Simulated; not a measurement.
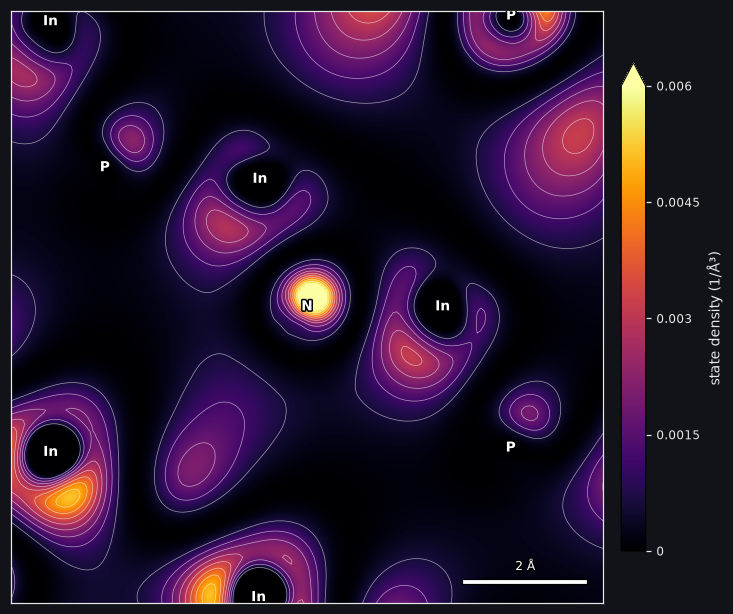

The picture shows: N on a phosphorus site in InP (48-site supercell, relaxed). Density of the Kohn–Sham states between +0.99 and +1.05 eV from the Fermi level (set midway between the highest filled and lowest empty level), scaled to one electron: a map on a plane through the defect site (centre) and two of its neighbours; periodic copies of the defect may show near the edges.

Host space group P6_3mc; k mesh 1×1×1 (Γ alone, too coarse to place levels well against the band edges), Gaussian smearing of 0.05 eV; spin-polarised. The host cell comes from a database of computed structures, not from a measurement. The defect started at one place with small seeded moments; other sites and spin states weren't tried.

Computed with DFT PBE, scalar-relativistic, plane waves, PAW.

Core electrons are frozen (PAW), so the fields are smoothed inside the atomic spheres.

Question: Is this a localised defect state, and where does it sit?

Answer: The summed density of these states is spread over much of the cell: about 10 % lies on the five atoms within 2.3 Å of the site, out of 48.
- Shares are sums over atomic cells sized by the Bader volumes.
- Projected on a minimal set of atomic orbitals, a measure other than the cells, its character is In 5s (40 %), P 3s (25 %) and In 5p (20 %).
- The window holds 2 spin-orbitals, empty.
- The perfect supercell's gap on this k mesh is 0.6 eV (semilocal functionals narrow gaps, and a coarse mesh can miss the band edges).

Time and hardware: 4 timed runs behind this (inputs of 48 atoms) took 5.7 to 74 s of wall time each, on 8 threads of Arm Neoverse V2. Launch command: `dft run input.yaml --threads 8 --pin off --max-ram 16384MiB --backend cpu --events-out ev --progress --plain --runs-dir out`. The machines were shared, and the program was a development build.
